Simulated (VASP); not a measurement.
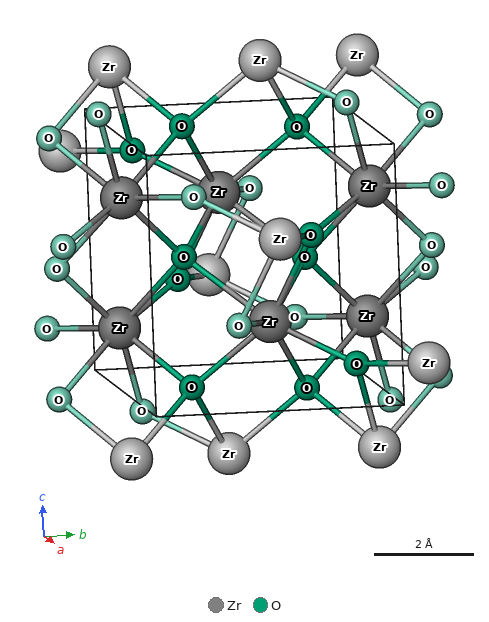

*The input geometry (ball-and-stick view of the cell of the calculation, seen slightly off an axis; neighbours outside the cell are drawn fainter).*

# Dielectric calculation of ZrO2 (part 1 of 2)

- system: ZrO2 (P2₁/c, 12 atoms in the cell)
- method: Kohn-Sham DFT of a periodic cell, PBE, VASP PAW PBE potentials, recommended (VASP 6.6.1)

The structure derives from an entry of the Crystallography Open Database. The run did not end well. It belongs to a series of runs on one base structure; here: grid = ENCUT=800 k=5x5x5 EDIFF=1e-08 PREC=Accurate LREAL=False SIGMA=0.01.

**INCAR**
```
SYSTEM = ZrO2
PREC     = Accurate       ! precision mode
ENCUT    = 800            ! plane-wave cutoff, eV
EDIFF    = 1E-8           ! SCF threshold, eV
ISMEAR   = 0              ! smearing method
SIGMA    = 0.01           ! smearing width, eV
LREAL    = .False.        ! projectors in reciprocal space
LASPH    = .True.         ! aspherical terms in the spheres
NELM     = 100            ! most SCF steps
ALGO     = Normal         ! electronic algorithm
ISIF     = 2              ! what is computed and relaxed
LWAVE    = .False.        ! write WAVECAR
LCHARG   = .False.        ! write CHGCAR
GGA      = PE             ! functional
LEPSILON = .True.         ! dielectric tensor by DFPT
```

**KPOINTS**
```
Automatic mesh
0
Gamma
  5 5 5
  0 0 0
```

**POSCAR**
```
ZrO2
1.0
    5.1487000000      0.0000000000      0.0000000000
    0.0000000000      5.2023000000      0.0000000000
   -0.8477618041      0.0000000000      5.2551587544
Zr O
4 8
Direct
    0.2762000000      0.4603000000      0.7090000000
    0.7238000000      0.9603000000      0.7910000000
    0.7238000000      0.5397000000      0.2910000000
    0.2762000000      0.0397000000      0.2090000000
    0.0694000000      0.1685000000      0.8463000000
    0.9306000000      0.6685000000      0.6537000000
    0.9306000000      0.8315000000      0.1537000000
    0.0694000000      0.3315000000      0.3463000000
    0.4490000000      0.7441000000      0.9792000000
    0.5510000000      0.2441000000      0.5208000000
    0.5510000000      0.2559000000      0.0208000000
    0.4490000000      0.7559000000      0.4792000000
```

Command:
```bash
cat potpaw_PBE.64/Zr_sv/POTCAR potpaw_PBE.64/O/POTCAR > POTCAR
mpirun -np 1 vasp_std > vasp.out
```

**OSZICAR**
```
N       E                     dE             d eps       ncg     rms          rms(c)
DAV:   1     0.121795428637E+04    0.12180E+04   -0.68666E+04  4446   0.239E+03
DAV:   2    -0.258336849908E+02   -0.12438E+04   -0.12002E+04  5253   0.563E+02
DAV:   3    -0.132154010813E+03   -0.10632E+03   -0.10582E+03  5921   0.157E+02
DAV:   4    -0.138692136782E+03   -0.65381E+01   -0.65328E+01  7156   0.322E+01
DAV:   5    -0.138987166429E+03   -0.29503E+00   -0.29500E+00  5772   0.533E+00    0.525E+01
DAV:   6    -0.114885025794E+03    0.24102E+02   -0.13446E+02  5674   0.533E+01    0.226E+01
DAV:   7    -0.115130383762E+03   -0.24536E+00   -0.98954E+00  6162   0.132E+01    0.125E+01
DAV:   8    -0.115116522558E+03    0.13861E-01   -0.89961E-01  5585   0.482E+00    0.132E+00
DAV:   9    -0.115109691009E+03    0.68315E-02   -0.21067E-01  5420   0.181E+00    0.728E-01
DAV:  10    -0.115111008302E+03   -0.13173E-02   -0.33122E-02  5475   0.987E-01    0.276E-01
DAV:  11    -0.115111880949E+03   -0.87265E-03   -0.32009E-03  5748   0.300E-01    0.591E-02
DAV:  12    -0.115111914508E+03   -0.33559E-04   -0.75400E-04  5346   0.115E-01    0.566E-02
DAV:  13    -0.115111913994E+03    0.51408E-06   -0.38651E-04  5164   0.921E-02    0.324E-02
DAV:  14    -0.115111910006E+03    0.39872E-05   -0.38998E-05  5220   0.339E-02    0.410E-03
DAV:  15    -0.115111911657E+03   -0.16502E-05   -0.47852E-06  5812   0.982E-03    0.294E-03
DAV:  16    -0.115111911883E+03   -0.22631E-06   -0.89178E-07  5916   0.492E-03    0.370E-03
DAV:  17    -0.115111911604E+03    0.27927E-06   -0.48800E-07  5404   0.326E-03    0.218E-04
DAV:  18    -0.115111911625E+03   -0.21333E-07   -0.19817E-08  3540   0.771E-04    0.200E-04
DAV:  19    -0.115111911654E+03   -0.28507E-07   -0.64218E-09  3268   0.374E-04    0.168E-04
DAV:  20    -0.115111911654E+03   -0.32014E-09   -0.15558E-09  3220   0.204E-04
   1 F= -.11511191E+03 E0= -.11511191E+03  d E =-.138090E-38
 Linear response reoptimize wavefunctions
DAV:   1    -0.115111911656E+03   -0.21628E-08   -0.99641E-10  3204   0.164E-04
DAV:   2    -0.115111911656E+03   -0.16371E-10   -0.36648E-10  3180   0.872E-05
 Linear response G [H, r] |phi>, progress :
  Direction:   1
       N       E                     dE             d eps       ncg     rms
RMM:   1    -0.365398242160E+03   -0.36540E+03    0.28171E+03 10318   0.206E+02
RMM:   2    -0.364918011984E+03    0.48023E+00   -0.18552E+02  8938   0.424E+01
RMM:   3    -0.371797256995E+03   -0.68792E+01   -0.40124E+01 10600   0.146E+01
RMM:   4    -0.372973673875E+03   -0.11764E+01   -0.69772E+00 11368   0.616E+00
RMM:   5    -0.373202663736E+03   -0.22899E+00   -0.12648E+00 11512   0.235E+00
RMM:   6    -0.373240738983E+03   -0.38075E-01   -0.27008E-01 11551   0.105E+00
RMM:   7    -0.373248838471E+03   -0.80995E-02   -0.91401E-02 11765   0.492E-01
RMM:   8    -0.373250431276E+03   -0.15928E-02   -0.39034E-02 12110   0.262E-01
RMM:   9    -0.373251074626E+03   -0.64335E-03   -0.18926E-02 12025   0.151E-01
RMM:  10    -0.373251228734E+03   -0.15411E-03   -0.91809E-03 11973   0.942E-02
RMM:  11    -0.373251332081E+03   -0.10335E-03   -0.57742E-03 11864   0.636E-02
RMM:  12    -0.373251345427E+03   -0.13346E-04   -0.34611E-03 11688   0.468E-02
RMM:  13    -0.373251370546E+03   -0.25119E-04   -0.21598E-03 11603   0.377E-02
RMM:  14    -0.373251378460E+03   -0.79140E-05   -0.17417E-03 11515   0.326E-02
RMM:  15    -0.373251387285E+03   -0.88248E-05   -0.12347E-03 11468   0.298E-02
RMM:  16    -0.373251384514E+03    0.27708E-05   -0.88749E-04 11435   0.282E-02
```

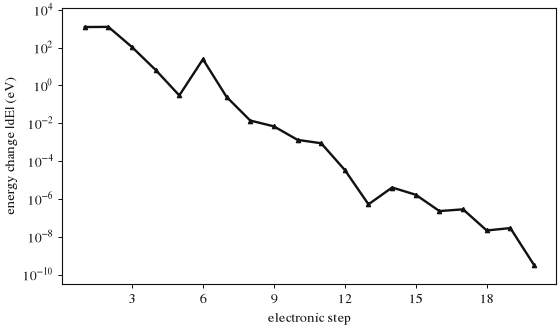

*Convergence of the self-consistent field: energy change |dE| against the electronic step.*

It takes 20 electronic steps. The density is held fixed in the first few steps, and dE rises again when its update begins.

**Parts of OUTCAR**
```
SYSTEM = ZrO2
   PREC = Accurate
   ENCUT = 800
   EDIFF = 1E-8
   ISMEAR = 0
   LREAL = .False.
   LASPH = .True.
   NELM = 100
   ISIF = 2
   GGA = PE
   LEPSILON = .True.

 Found     39 irreducible k-points:

 Following reciprocal coordinates:
            Coordinates               Weight
  0.000000  0.000000  0.000000      1.000000
  0.200000  0.000000  0.000000      2.000000
  0.400000  0.000000  0.000000      2.000000
  0.000000  0.200000  0.000000      2.000000
  0.200000  0.200000  0.000000      4.000000
  0.400000  0.200000  0.000000      4.000000
   k-points           NKPTS =     39   k-points in BZ     NKDIM =     39   number of bands    NBANDS=     57
   number of dos      NEDOS =    301   number of ions     NIONS =     12
   total plane-waves  NPLWV = 115200
   dimension x,y,z NGX =    48 NGY =   48 NGZ =   50
   dimension x,y,z NGXF=    96 NGYF=   96 NGZF=  100
   ions per type =               4   8
   NGX,Y,Z   is equivalent  to a cutoff of  15.50, 15.34, 15.62 a.u.
   NGXF,Y,Z  is equivalent  to a cutoff of  31.00, 30.68, 31.23 a.u.
 SYSTEM =  ZrO2
   PREC   = accura    normal or accurate (medium, high low for compatibility)
   ISTART =      0    job   : 0-new  1-cont  2-samecut
   ICHARG =      2    charge: 1-file 2-atom 10-const
   ISPIN  =      1    spin polarized calculation?
   LNONCOLLINEAR =      F non collinear calculations
   LSORBIT =      F    spin-orbit coupling
   LASPH  =      T    aspherical Exc in radial PAW
   ENCUT  =  800.0 eV  58.80 Ry    7.67 a.u.  11.87 12.00 12.28*2*pi/ulx,y,z
   NELM   =    100;   NELMIN=  2; NELMDL= -5     # of ELM steps
   EDIFF  = 0.1E-07   stopping-criterion for ELM
   LREAL  =      F    real-space projection
   EDIFFG = 0.1E-06   stopping-criterion for IOM
   NSW    =      0    number of steps for IOM
   IBRION =     -1    ionic relax: 0-MD 1-quasi-New 2-CG
   NFREE  =      0    steps in history (QN), initial steepest desc. (CG)
   ISIF   =      2    stress and relaxation
   ISYM   =      2    0-nonsym 1-usesym 2-fastsym
   POTIM  = 0.5000    time-step for ionic-motion
   TEBEG  =    0.0;   TEEND  =   0.0 temperature during run
   PSTRESS=    0.0 pullay stress
   NELECT =      96.0000    total number of electrons
   NUPDOWN=      -1.0000    fix difference up-down
   EMIN   =  10.00;   EMAX   =-10.00  energy-range for DOS
   EFERMI =   0.00;   METHOD = LEGACY
   ISMEAR =     0;   SIGMA  =   0.01  broadening in eV -4-tet -1-fermi 0-gaus
   EFERMI_NEDOS =   21; number of points for ismear=-14 and -15
   IALGO  =     38    algorithm
   IMIX   =      4    mixing-type and parameters
     AMIX     =   0.40;   BMIX     =  1.00
     AMIX_MAG =   1.60;   BMIX_MAG =  1.00
  volume/ion in A,a.u.               =      11.73        79.16
  Fermi-wavevector in a.u.,A,eV,Ry     =   1.441028  2.723147 28.253322  2.076561
  Thomas-Fermi vector in A             =   2.559706
   LORBIT       =      0    0 simple, 1 ext, 2 COOP (PROOUT), +10 PAW based schemes
   GGA     = PE    functional components
   LHFCALC =     F    Hartree Fock is set to
   AEXX    =    0.0000 exact exchange contribution
   IVDW    =     0    specifies the selected vdW correction
   LEPSILON=     T    determine dielectric tensor
   LRPA    =     F    only Hartree local field effects (RPA)
 non-spin polarized calculation
 Gauss-broadening in eV      SIGMA  =   0.01
  energy-cutoff  :      800.00
  volume of cell :      140.76
 maximum number of plane-waves:      7253
   NGX = 23   NGY = 23   NGZ = 25

 number of electron      95.9999993 magnetization

 Free energy of the ion-electron system (eV)
  ---------------------------------------------------
  ext. energy  EPLUGINS =         0.00000000
  ---------------------------------------------------
  free energy    TOTEN  =      -115.11191165 eV

  energy without entropy =     -115.11191165  energy(sigma->0) =     -115.11191165

 E-fermi :   5.9903     XC(G=0): -11.3424     alpha+bet :-14.8010

 val. band max:        5.9011375280   @ k =   0.0000   0.0000   0.0000
 cond. band min:       9.5902722350   @ k =   0.4000   0.0000   0.2000
 fundamental gap:      3.6891347070
 Fermi energy:         5.9902847302

 k-point     1 :       0.0000    0.0000    0.0000
  band No.  band energies     occupation
      1     -41.6356      2.00000
      2     -41.5738      2.00000
      3     -41.5656      2.00000
      4     -41.5655      2.00000
      5     -20.2829      2.00000
      6     -20.2227      2.00000
      7     -20.2171      2.00000
      8     -19.8753      2.00000
      9     -19.7912      2.00000
     10     -19.7333      2.00000
     11     -19.6768      2.00000
     12     -19.6448      2.00000
     13     -19.6069      2.00000
     14     -19.5738      2.00000
     15     -19.5303      2.00000
     16     -19.4556      2.00000
     17     -11.7107      2.00000
     18     -10.7372      2.00000
     19     -10.5741      2.00000
     20     -10.4838      2.00000
     21      -9.9160      2.00000
     22      -9.8391      2.00000
     23      -9.6269      2.00000
     24      -9.5226      2.00000
     25       0.8784      2.00000
     26       0.8824      2.00000
     27       1.3354      2.00000
     28       1.4831      2.00000
     29       1.4862      2.00000
     30       1.8335      2.00000
     31       2.6768      2.00000
     32       2.8355      2.00000
     33       3.1106      2.00000
     34       3.3038      2.00000
     35       3.3560      2.00000
     36       3.4159      2.00000
     37       4.0142      2.00000
     38       4.0591      2.00000
     39       4.1082      2.00000
     40       4.1519      2.00000
     41       4.2629      2.00000
     42       4.7066      2.00000
     43       4.7988      2.00000
     44       5.0851      2.00000
     45       5.3057      2.00000
     46       5.3996      2.00000
     47       5.6842      2.00000
     48       5.9011      2.00000
     49       9.9346      0.00000
     50      10.2778      0.00000
     51      10.5555      0.00000
     52      10.8278      0.00000
     53      10.9111      0.00000
     54      11.3064      0.00000
     55      11.4048      0.00000
     56      11.7135      0.00000
     57      11.7617      0.00000
```
